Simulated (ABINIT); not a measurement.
Run report: Ta$_{2}$C, optical-spectrum calculation (part 2 of 2)

Continued. System: Ta$_{2}$C (3 atoms in the cell). Method: Kohn-Sham DFT of a periodic cell, LDA, PseudoDojo NC SR LDA v0.4.1 standard, no spin polarisation (ABINIT 10.8.3); cutoff 843.55 eV, 12×12×8 k-mesh, fermi-dirac of 0.05 eV. The structure derives from an entry of the Crystallography Open Database.

Geometry of the input (Å; fractional positions):
```
3.1059  0.0000  0.0000
-1.5530  2.6898  0.0000
0.0000  0.0000  4.9464
Ta 0.6667  0.3333  0.7480
Ta 0.3333  0.6667  0.2520
C  0.0000  0.0000  0.0000
```

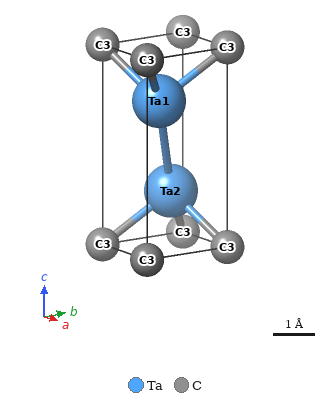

Figure 1. The structure (ball-and-stick view of the cell of the calculation, seen slightly off an axis; atoms are numbered from 1 in the order of the input). An atom can appear more than once, as a periodic image.

**The program's output, continued**
```
--- !ResultsGS
iteration_state: {dtset: 1, }
comment   : Summary of ground state results
lattice_vectors:
- [  5.8693004,   0.0000000,   0.0000000, ]
- [ -2.9346502,   5.0829632,   0.0000000, ]
- [  0.0000000,   0.0000000,   9.3473413, ]
lattice_lengths: [   5.86930,    5.86930,    9.34734, ]
lattice_angles: [ 90.000,  90.000, 120.000, ] # degrees, (23, 13, 12)
lattice_volume:   2.7886333E+02
convergence: {deltae:  3.695E-13, res2:  3.617E-14, residm:  1.006E-03, diffor: null, }
etotal    :  -1.36431181E+02
entropy   :   0.00000000E+00
fermie    :   4.89828508E-01
cartesian_stress_tensor: # hartree/bohr^3
- [  3.47698431E-04,   0.00000000E+00,   0.00000000E+00, ]
- [  0.00000000E+00,   3.47698431E-04,   0.00000000E+00, ]
- [  0.00000000E+00,   0.00000000E+00,   3.71943574E-04, ]
pressure_GPa:  -1.0467E+01
xred      :
- [  6.6667E-01,   3.3333E-01,   7.4799E-01, Ta]
- [  3.3333E-01,   6.6667E-01,   2.5201E-01, Ta]
- [  0.0000E+00,   0.0000E+00,   0.0000E+00,  C]
cartesian_forces: # hartree/bohr
- [  3.05845110E-29,   1.76579756E-29,   3.15521367E-03, ]
- [  3.05845110E-29,   1.76579756E-29,  -3.15521367E-03, ]
- [ -6.11690219E-29,  -3.53159513E-29,   1.44560290E-19, ]
force_length_stats: {min:   1.44560290E-19, max:   3.15521367E-03, mean:   2.10347578E-03, }
...

 Integrated electronic density in atomic spheres:
 ------------------------------------------------
 Atom  Sphere_radius  Integrated_density
    1        2.00000          9.24589461
    2        2.00000          9.24589461
    3        2.00000          4.13759886
================================================================================

 ----iterations are completed or convergence reached----

 Mean square residual over all n,k,spin=   28.004E-07; max=  10.060E-04
 reduced coordinates (array xred) for    3 atoms
       0.666666666667      0.333333333333      0.747990000000
       0.333333333333      0.666666666667      0.252010000000
       0.000000000000      0.000000000000      0.000000000000
 rms dE/dt=  1.3903E-02; max dE/dt=  2.9493E-02; dE/dt below (all hartree)
    1      -0.000000000000      0.000000000000     -0.029492859075
    2      -0.000000000000      0.000000000000      0.029492859075
    3       0.000000000000      0.000000000000      0.000000000000

 cartesian coordinates (angstrom) at end:
    1      1.55294999895303     0.89659609994967     3.69985773347061
    2      0.00000000000000     1.79319219989934     1.24654226314781
    3      0.00000000000000     0.00000000000000     0.00000000000000

 cartesian forces (hartree/bohr) at end:
    1      0.00000000000000     0.00000000000000     0.00315521367199
    2      0.00000000000000     0.00000000000000    -0.00315521367199
    3     -0.00000000000000    -0.00000000000000     0.00000000000000
 frms,max,avg= 1.4873820E-03 3.1552137E-03   0.000E+00  0.000E+00  0.000E+00 h/b

 cartesian forces (eV/Angstrom) at end:
    1      0.00000000000000     0.00000000000000     0.16224761045342
    2      0.00000000000000     0.00000000000000    -0.16224761045342
    3     -0.00000000000000    -0.00000000000000     0.00000000000000
 frms,max,avg= 7.6484257E-02 1.6224761E-01   0.000E+00  0.000E+00  0.000E+00 e/A
 length scales=  5.869300370500  5.869300370500  9.347341302800 bohr
              =  3.105899997906  3.105899997906  4.946399996618 angstroms
 Fermi (or HOMO) energy (hartree) =   0.48983   Average Vxc (hartree)=  -0.49511
 Eigenvalues (hartree) for nkpt= 124  k points:
 kpt#   1, nband= 19, wtk=  0.00174, kpt=  0.0000  0.0000  0.0625 (reduced coord)
  -2.00278   -2.00035   -0.78832   -0.76346   -0.76346   -0.75945   -0.75945   -0.75680
   0.01862    0.23861    0.35735    0.35735    0.38304    0.48696    0.50626    0.50626
   0.53195    0.53195    0.57823
      occupation numbers for kpt#   1
   2.00000    2.00000    2.00000    2.00000    2.00000    2.00000    2.00000    2.00000
   2.00000    2.00000    2.00000    2.00000    2.00000    1.65328    0.00026    0.00026
   0.00000    0.00000    0.00000
 prteigrs : prtvol=0 or 1, do not print more k-points.

--- !EnergyTerms
iteration_state     : {dtset: 1, }
comment             : Components of total free energy in Hartree
kinetic             :  3.83114426969879E+01
hartree             :  1.58290294860606E+01
xc                  : -3.15404848433905E+01
Ewald energy        : -1.04297572829416E+02
psp_core            :  5.12689368612752E+00
local_psp           : -6.85811756156523E+01
non_local_psp       :  8.72088487045213E+00
internal            : -1.36430982548830E+02
'-kT*entropy'       : -1.98136859799632E-04
total_energy        : -1.36431180685690E+02
total_energy_eV     : -3.71248155363354E+03
band_energy         : -1.26945441042397E+01
...

 Cartesian components of stress tensor (hartree/bohr^3)
  sigma(1 1)=  3.47698431E-04  sigma(3 2)=  0.00000000E+00
  sigma(2 2)=  3.47698431E-04  sigma(3 1)=  0.00000000E+00
  sigma(3 3)=  3.71943574E-04  sigma(2 1)=  0.00000000E+00

-Cartesian components of stress tensor (GPa)         [Pressure= -1.0467E+01 GPa]
- sigma(1 1)=  1.02296410E+01  sigma(3 2)=  0.00000000E+00
- sigma(2 2)=  1.02296410E+01  sigma(3 1)=  0.00000000E+00
- sigma(3 3)=  1.09429577E+01  sigma(2 1)=  0.00000000E+00

================================================================================
== DATASET  2 ==================================================================

--- !DatasetInfo
iteration_state: {dtset: 2, }
dimensions: {natom: 3, nkpt: 124, mband: 25, nsppol: 1, nspinor: 1, nspden: 1, mpw: 2328, }
cutoff_energies: {ecut:  31.0, pawecutdg:  -1.0, }
electrons: {nelect:   3.00000000E+01, charge:   0.00000000E+00, occopt:   3.00000000E+00, tsmear:   1.83747000E-03, }
meta: {optdriver: 0, ionmov: 0, optcell: 0, iscf: -3, paral_kgb: 0, }
...

 mkfilename : getden/=0, take file _DEN from output of DATASET   1.

 Exchange-correlation functional for the present dataset will be:
  LDA: Perdew-Wang 92 LSD fit to Ceperley-Alder data - ixc=7
  J.P.Perdew and Y.Wang, PRB 45, 13244 (1992)

 Real(R)+Recip(G) space primitive vectors, cartesian coordinates (Bohr,Bohr^-1):
 R(1)=  5.8693004  0.0000000  0.0000000  G(1)=  0.1703781  0.0983678  0.0000000
 R(2)= -2.9346502  5.0829632  0.0000000  G(2)=  0.0000000  0.1967356  0.0000000
 R(3)=  0.0000000  0.0000000  9.3473413  G(3)=  0.0000000  0.0000000  0.1069823
 Unit cell volume ucvol=  2.7886333E+02 bohr^3
 Angles (23,13,12)=  9.00000000E+01  9.00000000E+01  1.20000000E+02 degrees

 getcut: wavevector=  0.0000  0.0000  0.0000  ngfft=  30  30  48
         ecut(hartree)=     31.000   => boxcut(ratio)=   2.04085
--------------------------------------------------------------------------------

================================================================================

--- !BeginCycle
iteration_state: {dtset: 2, }
solver: {iscf: -3, nstep: 120, nline: 4, wfoptalg: 0, }
tolerances: {tolwfr: 1.00E-12, }
...

     iter   Etot(hartree)      deltaE(h)  residm     vres2
 Non-SCF case, kpt    1 (  0.00000  0.00000  0.06250), residuals and eigenvalues=
  1.63E-13  5.31E-13  5.70E-13  2.57E-13  2.60E-13  9.08E-13  4.03E-13  1.46E-13
  3.54E-13  1.82E-13  1.38E-13  1.44E-13  3.24E-13  6.04E-13  2.36E-13  1.94E-13
  6.92E-13  5.48E-13  1.85E-13  4.59E-13  4.27E-13  6.52E-13  6.88E-11  8.35E-10
  4.16E-09
 -2.0028E+00 -2.0004E+00 -7.8832E-01 -7.6346E-01 -7.6346E-01 -7.5945E-01
 -7.5945E-01 -7.5680E-01  1.8623E-02  2.3861E-01  3.5735E-01  3.5735E-01
  3.8304E-01  4.8696E-01  5.0626E-01  5.0626E-01  5.3195E-01  5.3195E-01
  5.7823E-01  5.7823E-01  5.9751E-01  7.5945E-01  8.0201E-01  8.0201E-01
  8.8324E-01
 prteigrs : prtvol=0 or 1, do not print more k-points.

--- !ResultsGS
iteration_state: {dtset: 2, }
comment   : Summary of ground state results
lattice_vectors:
- [  5.8693004,   0.0000000,   0.0000000, ]
- [ -2.9346502,   5.0829632,   0.0000000, ]
- [  0.0000000,   0.0000000,   9.3473413, ]
lattice_lengths: [   5.86930,    5.86930,    9.34734, ]
lattice_angles: [ 90.000,  90.000, 120.000, ] # degrees, (23, 13, 12)
lattice_volume:   2.7886333E+02
convergence: {deltae:  0.000E+00, res2:  0.000E+00, residm:  1.000E-12, diffor:  0.000E+00, }
etotal    :  -1.36431181E+02
entropy   :   0.00000000E+00
fermie    :   4.89828509E-01
cartesian_stress_tensor: null
pressure_GPa: null
xred      :
- [  6.6667E-01,   3.3333E-01,   7.4799E-01, Ta]
- [  3.3333E-01,   6.6667E-01,   2.5201E-01, Ta]
- [  0.0000E+00,   0.0000E+00,   0.0000E+00,  C]
cartesian_forces: null
force_length_stats: {min: null, max: null, mean: null, }
...

 Integrated electronic density in atomic spheres:
 ------------------------------------------------
 Atom  Sphere_radius  Integrated_density
    1        2.00000          9.24589457
    2        2.00000          9.24589457
    3        2.00000          4.13759886
================================================================================

 ----iterations are completed or convergence reached----

 Mean square residual over all n,k,spin=   44.839E-14; max=  99.996E-14
 reduced coordinates (array xred) for    3 atoms
       0.666666666667      0.333333333333      0.747990000000
       0.333333333333      0.666666666667      0.252010000000
       0.000000000000      0.000000000000      0.000000000000

 cartesian coordinates (angstrom) at end:
    1      1.55294999895303     0.89659609994967     3.69985773347061
    2      0.00000000000000     1.79319219989934     1.24654226314781
    3      0.00000000000000     0.00000000000000     0.00000000000000
 length scales=  5.869300370500  5.869300370500  9.347341302800 bohr
              =  3.105899997906  3.105899997906  4.946399996618 angstroms
 Eigenvalues (hartree) for nkpt= 124  k points:
 kpt#   1, nband= 25, wtk=  0.00174, kpt=  0.0000  0.0000  0.0625 (reduced coord)
  -2.00278   -2.00035   -0.78832   -0.76346   -0.76346   -0.75945   -0.75945   -0.75680
   0.01862    0.23861    0.35735    0.35735    0.38304    0.48696    0.50626    0.50626
   0.53195    0.53195    0.57823    0.57823    0.59751    0.75945    0.80201    0.80201
   0.88324
      occupation numbers for kpt#   1
   2.00000    2.00000    2.00000    2.00000    2.00000    2.00000    2.00000    2.00000
   2.00000    2.00000    2.00000    2.00000    2.00000    1.65328    0.00026    0.00026
   0.00000    0.00000    0.00000    0.00000    0.00000    0.00000    0.00000    0.00000
   0.00000
 prteigrs : prtvol=0 or 1, do not print more k-points.

--- !EnergyTerms
iteration_state     : {dtset: 2, }
comment             : Components of total free energy in Hartree
kinetic             :  3.83114424769461E+01
hartree             :  1.58290294860606E+01
xc                  : -3.15404848433905E+01
Ewald energy        : -1.04297572829416E+02
psp_core            :  5.12689368612752E+00
local_psp           : -6.85811756156523E+01
non_local_psp       :  8.72088494632459E+00
internal            : -1.36430982693000E+02
'-kT*entropy'       : -1.98136860123177E-04
total_energy        : -1.36431180829860E+02
...

--- !EnergyTermsDC
iteration_state     : {dtset: 2, }
comment             : '"Double-counting" decomposition of free energy'
band_energy         : -1.26945441003117E+01
Ewald energy        : -1.04297572829416E+02
psp_core            :  5.12689368612752E+00
xc_dc               : -2.45657593052234E+01
internal            : -1.36430982548823E+02
'-kT*entropy'       : -1.98136860123177E-04
total_energy_dc     : -1.36431180685684E+02
...

================================================================================
== DATASET  3 ==================================================================

--- !DatasetInfo
iteration_state: {dtset: 3, }
dimensions: {natom: 3, nkpt: 124, mband: 21, nsppol: 1, nspinor: 1, nspden: 1, mpw: 2328, }
cutoff_energies: {ecut:  31.0, pawecutdg:  -1.0, }
electrons: {nelect:   3.00000000E+01, charge:   0.00000000E+00, occopt:   3.00000000E+00, tsmear:   1.83747000E-03, }
meta: {optdriver: 8, wfk_task: 7, }
...

 mkfilename : getwfk/=0, take file _WFK from output of DATASET   2.

 Exchange-correlation functional for the present dataset will be:
  LDA: Perdew-Wang 92 LSD fit to Ceperley-Alder data - ixc=7
  J.P.Perdew and Y.Wang, PRB 45, 13244 (1992)

--------------------------------------------------------------------------------

 Computation of velocity matrix elements (DDK)

 Parameters extracted from the Abinit header:
    ecut:     31.0
    nkpt:    1152
    mband:   25
    nsppol:  1
    nspinor: 1
    useylm:  0
    inclvkb: 2
    bmin: 1, bmax: 25
    Computing diagonal and off-diagonal matrix elements
    Between band index bmin: 1, bmax: 25

== END DATASET(S) ==============================================================
================================================================================

 -outvars: echo values of variables after computation  --------
            acell      5.8693003705E+00  5.8693003705E+00  9.3473413028E+00 Bohr
           etotal1    -1.3643118069E+02
           etotal2    -1.3643118069E+02
           etotal3     0.0000000000E+00
            fcart1     3.0584510966E-29  1.7657975639E-29  3.1552136720E-03
                       3.0584510966E-29  1.7657975639E-29 -3.1552136720E-03
                      -6.1169021932E-29 -3.5315951278E-29  1.4456028966E-19
            fcart3     0.0000000000E+00  0.0000000000E+00  0.0000000000E+00
                       0.0000000000E+00  0.0000000000E+00  0.0000000000E+00
                       0.0000000000E+00  0.0000000000E+00  0.0000000000E+00
            rprim      1.0000000000E+00  0.0000000000E+00  0.0000000000E+00
                      -5.0000000000E-01  8.6602540380E-01  0.0000000000E+00
                       0.0000000000E+00  0.0000000000E+00  1.0000000000E+00
           strten1     3.4769843135E-04  3.4769843067E-04  3.7194357366E-04
                       0.0000000000E+00  0.0000000000E+00  0.0000000000E+00
           strten3     0.0000000000E+00  0.0000000000E+00  0.0000000000E+00
                       0.0000000000E+00  0.0000000000E+00  0.0000000000E+00
           xangst      1.5529499990E+00  8.9659609995E-01  3.6998577335E+00
                       5.1191099772E-18  1.7931921999E+00  1.2465422631E+00
                       0.0000000000E+00  0.0000000000E+00  0.0000000000E+00
             xred      6.6666666667E-01  3.3333333333E-01  7.4799000000E-01
                       3.3333333333E-01  6.6666666667E-01  2.5201000000E-01
                       0.0000000000E+00  0.0000000000E+00  0.0000000000E+00
 Calculation completed.
```

**Key numbers**

| quantity | value |
| --- | --- |
| outcome | converged |
| space group (tolerance 0.01 Å) | P-3m1 (164) |
| electrons treated | 30 |
| free energy | −3712.4816 eV |
| Fermi energy | 13.329 eV |
| pressure | −10.47 GPa |
| largest force (length of the vector) | 0.162 eV/Å |
| hardware | 1 thread of Arm Neoverse V2, 24 GiB of memory available, shared host |

**Notes**

Points of doubt noted for this run: cutoff too low for stress; no intraband term. Spin–orbit coupling is left out, which matters for Ta. The cell is under a tension of 10.5 GPa at this level, so it is not at its volume of zero pressure.
